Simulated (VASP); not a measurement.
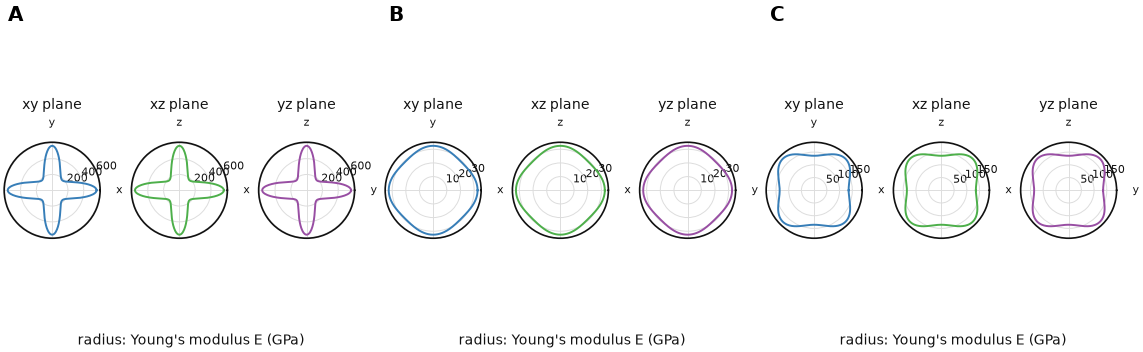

Each panel shows the Young's modulus as a function of direction in the xy, xz and yz planes for one of these solids: Si, Fd-3m (No. 227), 20.1 Å³/atom; TiAs, F-43m (No. 216), 23.6 Å³/atom; TiO, Pm-3m (No. 221), 9.1 Å³/atom.

How it was computed, with VASP 6.6.1: plane-wave DFT, no spin polarisation; elastic constants in Voigt order on the axes of the given cell. Level: r2SCAN.

Q: Which panel belongs to which solid?

A: A is TiO (E along x, y, z: 563, 563, 563 GPa); B is TiAs (E along x, y, z: 32.5, 32.5, 32.5 GPa); C is Si (E along x, y, z: 136, 136, 136 GPa).

Time and hardware: 3 timed runs behind this (r2SCAN elastic-constant; inputs of 2 atoms) needed 15 to 31 min of wall time each, on one MPI rank of various Intel Xeon processors. The hosts were shared, so the times are rough.
